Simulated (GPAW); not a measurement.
# LaSe (Pm-3m) in GPAW: reference runs

Aim: a first look at LaSe with PBE, on the cell as given and on a disturbed one.

All numbers are computed with GPAW 26.7.0; they aren't measurements. Logs are shortened: lines on timing, memory, paths and dates and some standing lists are left out, and cuts for length are marked. The log counts tension as positive stress, the text compression.

### 1 The structure

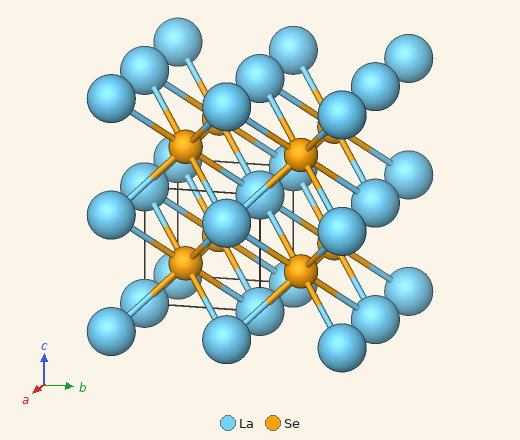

The structure, seen slightly off an axis (lanthanum blue, selenium orange).

The cell comes from a database or a generator and needn't be the stable form of this composition.

### 2 Single point, PBE

Contents of run.py:

```python
from ase import Atoms
from ase.dft.bandgap import bandgap
from ase.io import write
from ase.units import Bohr, GPa
from gpaw import GPAW, PW
from gpaw.elf import elf_from_dft_calculation

atoms = Atoms(['La', 'Se'],
              cell=[[3.713578, 0.0, 0.0],
                    [0.0, 3.713578, 0.0],
                    [0.0, 0.0, 3.713578]],
              scaled_positions=[[0.0, 0.0, 0.0],
                                [0.5, 0.5, 0.5]],
              pbc=True)

calc = GPAW(mode=PW(800),
            xc='PBE',
            kpts={'size': (7, 7, 7), 'gamma': True},
            occupations={'name': 'fermi-dirac', 'width': 0.05},
            nbands=21,
            convergence={'density': 1e-05, 'energy': 1e-05},
            maxiter=150,
            txt='gpaw.txt')
atoms.calc = calc
energy = atoms.get_potential_energy()
forces = atoms.get_forces()
stress = atoms.get_stress()
calc.write('gs.gpw')
write('result.traj', atoms)
print(f'Energy: {energy:.6f} eV')
print('Forces (eV/A):')
print(forces.round(4))
print('Stress (GPa):', (stress / GPa).round(3))
print('Fermi level:', round(calc.get_fermi_level(), 4), 'eV')
print(f'Gap: {bandgap(calc)[0]:.4f} eV, direct: {bandgap(calc, direct=True)[0]:.4f} eV')

# fields on the real-space grid
write('density.cube', atoms, data=calc.get_pseudo_density() * Bohr**3)
write('potential.cube', atoms, data=calc.get_electrostatic_potential())
write('elf.cube', atoms, data=elf_from_dft_calculation(calc).data)
```

Potentials or basis: GPAW PAW data sets (gpaw-data 1.2.1), pw.

Run with:

```sh
$ OMP_NUM_THREADS=1 python run.py
```

gpaw.txt:

```text
__  _  _
 | _ |_)|_||  |
 |__||  | ||/\| - 26.7.0

Input parameters:
  mode=PW(ecut=800.0),
  convergence={'density': 1e-05, 'energy': 1e-05},
  kpts=MonkhorstPack(size=(7, 7, 7), gamma=True),
  maxiter=150,
  nbands=21,
  occupations=Occupations(name='fermi-dirac', width=0.05),
  xc=XC(name='PBE')

Diagonalizing LCAO Hamiltonian
Converting LCAO to pw mode
   .--------.
  /|        |
 * |        |
 | |   Se   |
 | |        |
 | .--------.
 |/        /
 La-------*

Atoms  # Å, Bohr magnetons
|   | symbol |        x |        y |        z |    initial magnetic moments |
|---|--------|----------|----------|----------|-----------------------------|
| 0 |     La | 0.000000 | 0.000000 | 0.000000 | ( 0.0000,  0.0000,  0.0000) |
| 1 |     Se | 1.856789 | 1.856789 | 1.856789 | ( 0.0000,  0.0000,  0.0000) |

Unit cell  # Å
| periodic |        x |        y |        z |  lengths |    angles |
|----------|----------|----------|----------|----------|-----------|
|      yes | 3.713578 | 0.000000 | 0.000000 | 3.713578 | 90.000000 |
|      yes | 0.000000 | 3.713578 | 0.000000 | 3.713578 | 90.000000 |
|      yes | 0.000000 | 0.000000 | 3.713578 | 3.713578 | 90.000000 |

Number of symmetries: 48
Symmetry operations  # r_c * U_cc + t_c -> r_c
|    | kind |            matrix            |
|----|------|------------------------------|
|  0 |  E   |  1, 0, 0,  0, 1, 0,  0, 0, 1 |
|  1 |  σ   |  1, 0, 0,  0, 1, 0,  0, 0,-1 |
|  2 |  σ   |  1, 0, 0,  0, 0, 1,  0, 1, 0 |
|  3 |  C4  |  1, 0, 0,  0, 0, 1,  0,-1, 0 |
|  4 |  C4  |  1, 0, 0,  0, 0,-1,  0, 1, 0 |
|  5 |  σ   |  1, 0, 0,  0, 0,-1,  0,-1, 0 |
|  6 |  σ   |  1, 0, 0,  0,-1, 0,  0, 0, 1 |
|  7 |  C2  |  1, 0, 0,  0,-1, 0,  0, 0,-1 |
|  8 |  σ   |  0, 1, 0,  1, 0, 0,  0, 0, 1 |
|  9 |  C2  |  0, 1, 0,  1, 0, 0,  0, 0,-1 |
| 10 |  C3  |  0, 1, 0,  0, 0, 1,  1, 0, 0 |
| 11 |  S6  |  0, 1, 0,  0, 0, 1, -1, 0, 0 |
| 12 |  S6  |  0, 1, 0,  0, 0,-1,  1, 0, 0 |
| 13 |  C3  |  0, 1, 0,  0, 0,-1, -1, 0, 0 |
| 14 |  C4  |  0, 1, 0, -1, 0, 0,  0, 0, 1 |
| 15 |  S4  |  0, 1, 0, -1, 0, 0,  0, 0,-1 |
| 16 |  C3  |  0, 0, 1,  1, 0, 0,  0, 1, 0 |
| 17 |  S6  |  0, 0, 1,  1, 0, 0,  0,-1, 0 |
| 18 |  σ   |  0, 0, 1,  0, 1, 0,  1, 0, 0 |
| 19 |  C4  |  0, 0, 1,  0, 1, 0, -1, 0, 0 |
| 20 |  C2  |  0, 0, 1,  0,-1, 0,  1, 0, 0 |
| 21 |  S4  |  0, 0, 1,  0,-1, 0, -1, 0, 0 |
| 22 |  S6  |  0, 0, 1, -1, 0, 0,  0, 1, 0 |
| 23 |  C3  |  0, 0, 1, -1, 0, 0,  0,-1, 0 |
| 24 |  S6  |  0, 0,-1,  1, 0, 0,  0, 1, 0 |
| 25 |  C3  |  0, 0,-1,  1, 0, 0,  0,-1, 0 |
| 26 |  C4  |  0, 0,-1,  0, 1, 0,  1, 0, 0 |
| 27 |  σ   |  0, 0,-1,  0, 1, 0, -1, 0, 0 |
| 28 |  S4  |  0, 0,-1,  0,-1, 0,  1, 0, 0 |
| 29 |  C2  |  0, 0,-1,  0,-1, 0, -1, 0, 0 |
| 30 |  C3  |  0, 0,-1, -1, 0, 0,  0, 1, 0 |
| 31 |  S6  |  0, 0,-1, -1, 0, 0,  0,-1, 0 |
| 32 |  C4  |  0,-1, 0,  1, 0, 0,  0, 0, 1 |
| 33 |  S4  |  0,-1, 0,  1, 0, 0,  0, 0,-1 |
| 34 |  S6  |  0,-1, 0,  0, 0, 1,  1, 0, 0 |
| 35 |  C3  |  0,-1, 0,  0, 0, 1, -1, 0, 0 |
| 36 |  C3  |  0,-1, 0,  0, 0,-1,  1, 0, 0 |
| 37 |  S6  |  0,-1, 0,  0, 0,-1, -1, 0, 0 |
| 38 |  σ   |  0,-1, 0, -1, 0, 0,  0, 0, 1 |
| 39 |  C2  |  0,-1, 0, -1, 0, 0,  0, 0,-1 |
| 40 |  σ   | -1, 0, 0,  0, 1, 0,  0, 0, 1 |
| 41 |  C2  | -1, 0, 0,  0, 1, 0,  0, 0,-1 |
| 42 |  C2  | -1, 0, 0,  0, 0, 1,  0, 1, 0 |
| 43 |  S4  | -1, 0, 0,  0, 0, 1,  0,-1, 0 |
| 44 |  S4  | -1, 0, 0,  0, 0,-1,  0, 1, 0 |
| 45 |  C2  | -1, 0, 0,  0, 0,-1,  0,-1, 0 |
| 46 |  C2  | -1, 0, 0,  0,-1, 0,  0, 0, 1 |
| 47 |  i   | -1, 0, 0,  0,-1, 0,  0, 0,-1 |

[... 67 lines left out ...]
    |   5d |  1.000 |      -3.090 |    1.164 |
    |   4f |  0.000 |      -4.340 |    1.164 |
    |    d |        |      24.122 |    1.164 |
    |    f |        |      22.872 |    1.164 |

    Using partial waves for La as LCAO basis

  Se:
    name:    Selenium
    Z:       34.0
    valence: 6
    core:    28
    charge:  0.0  # [|e|]
    compensation charges:
      type: gauss
      rc: 0.27  # [Å]
      lmax: 2
    cutoffs:
      filter: 1.77  # [Å]
      core: 2.67  # [Å]
    projectors
    | kind |    occ | energy [eV] | rcut [Å] |
    |------|--------|-------------|----------|
    |   4s |  2.000 |     -17.277 |    0.847 |
    |   4p |  4.000 |      -6.512 |    1.005 |
    |    s |        |       9.935 |    0.847 |
    |    p |        |      20.699 |    1.005 |
    |    d |        |       0.000 |    0.847 |

    Using partial waves for Se as LCAO basis

Reference energy: -297216.654852  # eV

eigensolver:
  PPCG
  Converge bands: occupied
  niter=2

density mixing:
  MSR1-Mixer
  Pratt-step length: 0.05
  Maximum mixing coefficient: 0.75
  Old densities: 10
  SVD Regularization: 0.005
  Good broyden scale: 1.0
  Trust region scale: 1.0
  Backstep threshold: 4.0
  History deletion threshold: 6.0
  Fourier metric: weight=20.0, sigma=0.015

occupation numbers:
  Fermi-Dirac:
    width: 0.0500  # eV

poisson solver:
  ecut: 6400.0  # eV

xc functional:
  name: PBE with 2 nearest neighbor stencil

convergence criteria:
- Maximum integral of absolute [dens]ity change: 1e-05 electrons / valence electron
- Maximum [total energy] change in last 3 cyles: 1e-05 eV / valence electron
- Maximum integral of absolute [eigenst]ate change: 4e-08 eV^2 / valence electron
maximum number of iterations: 150

SCF iterations
|iter     | |      energy | eigst |  dens |
|---------|-|-------------|-------|-------|
|iter:   1| |  -11.744051 | -0.36 |       |
|iter:   2| |  -11.734138 | -2.93 | -1.39 |
|iter:   3| |  -11.714142 | -2.17 | -1.42 |
|iter:   4| |  -11.716975 | -3.51 | -2.00 |
|iter:   5| |  -11.717658 | -3.47 | -2.34 |
|iter:   6| |  -11.717664 | -5.39 | -3.27 |
|iter:   7| |  -11.717667c| -6.80 | -3.83 |
|iter:   8| |  -11.717667c| -7.94c| -4.69 |
|iter:   9| |  -11.717667c| -8.13c| -5.07c|

Converged in 9 steps
Energy contributions relative to reference atoms: (reference = -297216.654852)

Energy contributions:
  Kinetic:          18.063203
  Coulomb:         -14.886153
  Zero:             -0.488460
  External:          0.000000
  Xc:              -14.396522
  Entropy:          -0.019471
  Spinorbit:         0.000000
  ----------------------------
  Free energy:     -11.727402
  Extrapolated:    -11.717667

dipole moment: (-23.731041, -23.731041, -23.731041)  # |e|*Ang

Fermi level: 11.019
Eigenvalues  # (at kpt = [0.000, 0.000, 0.000])
| band index |      eig [eV] | occ [0-2] |
|------------|---------------|-----------|
|          0 |       -22.220 |     2.000 |
|        ... |               |           |
|          2 |        -5.586 |     2.000 |
|          3 |        -5.586 |     2.000 |
|          4 |        -2.985 |     2.000 |
|          5 |         8.942 |     2.000 |
|          6 |         8.942 |     2.000 |
|          7 |         8.942 |     2.000 |
[... 8 lines left out ...]
|         16 |        13.151 |     0.000 |
|         17 |        13.151 |     0.000 |
|        ... |               |           |
|         20 |        14.816 |     0.000 |

No gap
No difference between direct/indirect transitions

Forces  # eV/Ang
|        x |        y |       z |
|----------|----------|---------|
| -0.00000 | -0.00000 | 0.00000 |  # La   0
|  0.00000 |  0.00000 | 0.00000 |  # Se   1

Stress tensor  # eV/Ang^3
|         x |         y |         z |
|-----------|-----------|-----------|
| -0.000341 |  0.000000 |  0.000000 |
|  0.000000 | -0.000341 |  0.000000 |
|  0.000000 |  0.000000 | -0.000341 |

# Writing to gs.gpw (mode='')
```

stdout:

```text
Energy: -11.717667 eV
Forces (eV/A):
[[-0. -0.  0.]
 [ 0.  0.  0.]]
Stress (GPa): [-0.055 -0.055 -0.055  0.     0.     0.   ]
Fermi level: 11.0193 eV
Gap: 0.0000 eV, direct: 0.0000 eV
```

It took 18 s on 1 thread of Arm Neoverse V1, shared host; peak memory 0.19 GiB.

What came out:

```
Free energy            : -11.7274 eV
Pressure               : 0.1 GPa
Band gap on the k mesh : none (metal or under the smearing width)
```

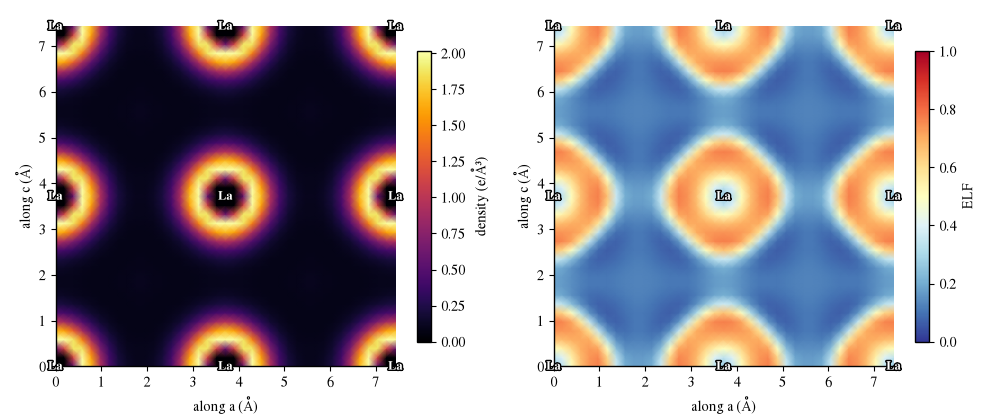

Density (left) and ELF (right) in the ac plane at y = 0.000 (fractional), which holds La. Only atoms in the plane are labelled. Both are smooth PAW fields of the valence electrons: close to the nuclei they are not physical.

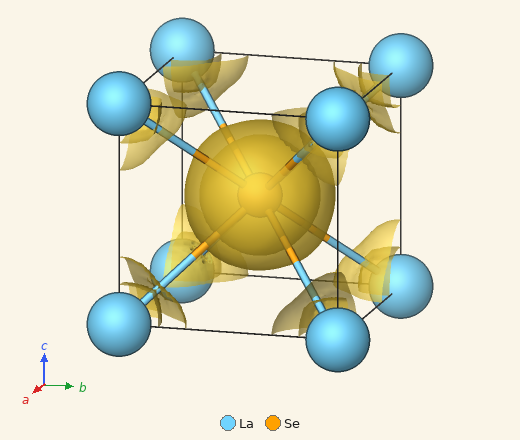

Surface of ELF = 0.70, just under the lower of the main maxima, in one cell; it is cut at the cell's faces.

The highest ELF values outside the cores: 0.76 in the shell around Se, 1.1 Å from Se; 0.76 beside Se, off the lines to its neighbours, 1.1 Å from Se.

Caveat: one-centre terms of the f shell are cut off; an odd number of electrons without spin polarisation forces a metal; a magnetic or distorted state may lie lower. The run has no spin-orbit coupling, so splittings on La are missing.

### 3 Single point, PBE (atoms moved at random, drawn with an rms of 0.05 Å)

run.py, as its differences from that of step 2:

```diff
@@ -3,5 +3,4 @@
 from ase.io import write
-from ase.units import Bohr, GPa
+from ase.units import GPa
 from gpaw import GPAW, PW
-from gpaw.elf import elf_from_dft_calculation
 
@@ -11,4 +10,4 @@
                     [0.0, 0.0, 3.713578]],
-              scaled_positions=[[0.0, 0.0, 0.0],
-                                [0.5, 0.5, 0.5]],
+              scaled_positions=[[-0.001223, -0.003133, 0.00409],
+                                [0.502, 0.489882, 0.50582]],
               pbc=True)
@@ -35,6 +34 @@
 print(f'Gap: {bandgap(calc)[0]:.4f} eV, direct: {bandgap(calc, direct=True)[0]:.4f} eV')
-
-# fields on the real-space grid
-write('density.cube', atoms, data=calc.get_pseudo_density() * Bohr**3)
-write('potential.cube', atoms, data=calc.get_electrostatic_potential())
-write('elf.cube', atoms, data=elf_from_dft_calculation(calc).data)
```

Potentials or basis: GPAW PAW data sets (gpaw-data 1.2.1), pw.

Run with:

```sh
$ OMP_NUM_THREADS=1 python run.py
```

It took 2 min on 1 thread of Arm Neoverse V1, shared host; peak memory 0.44 GiB.

It converged, with:

- Free energy: -11.7261 eV
- Pressure: 0.1 GPa
- Largest force: 0.087 eV/Å
- Band gap on the k mesh: none (metal or under the smearing width)

Forces in eV/Å, atoms in the order of the input:
```
La   0.035 -0.077  0.019
Se  -0.035  0.077 -0.019
```

Levels at points of the mesh, in eV from the Fermi level:
```csv
k point,band 4,band 5,band 6,band 7,band 8,band 9,band 10,band 11,band 12,band 13
"(0.00, 0.00, 0.00)",-16.60,-14.00,-2.09,-2.08,-2.08,-1.45,-1.43,1.53,1.53,1.53
```

Caveat: one-centre terms of the f shell are cut off; an odd number of electrons without spin polarisation forces a metal; a magnetic or distorted state may lie lower. Spin-orbit coupling is left out, which matters for the levels of La.
